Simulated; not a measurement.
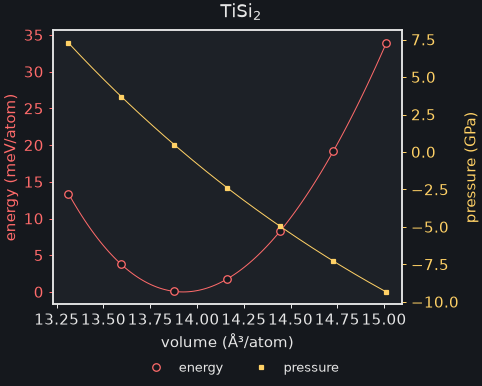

Caption: Energy and pressure against volume for TiSi₂, space group Immm (No. 71).

A third-order Birch–Murnaghan fit gives V0 = 13.93 Å³/atom, B0 = 147 GPa and B′ = 4.4. The energy is 13.39 meV/atom at volume 13.31 Å³/atom and 33.93 meV/atom at 15.01 Å³/atom; the lowest computed point is at volume 13.88 Å³/atom (0.08 meV/atom). The pressure falls from 7.28 GPa at volume 13.31 Å³/atom to −9.34 GPa at 15.01 Å³/atom, and changes sign near 13.93 Å³/atom.

How it was computed, with an electronic-structure code: all-electron LAPW DFT, no spin polarisation; energies at scaled volumes of the given cell, shape and fractions fixed, counted from the fit's minimum, third-order Birch-Murnaghan fit. Level: r2SCAN.

k mesh 12×12×12; occupations Fermi–Dirac; smearing width 0.05 eV; potentials all electron LAPW, scalar relativistic; program settings basis error eV/atom 0.002.

Cell as given: a = 4.779 Å, b = 4.779 Å, c = 4.779 Å, α = 144.10°, β = 138.02°, γ = 56.40°; 3 atoms.

Limits of the calculation: the atomic fractions, and in a volume scan the shape, are frozen while scaling, which makes layered, chain and framework solids too stiff.

Time and hardware: a run of the r2SCAN equation of state behind this (3 atoms in its input) needed 3.5 min of wall time on 2 threads of AMD EPYC 7R43 (Zen 3). The host was shared with other jobs. The program was a development build.
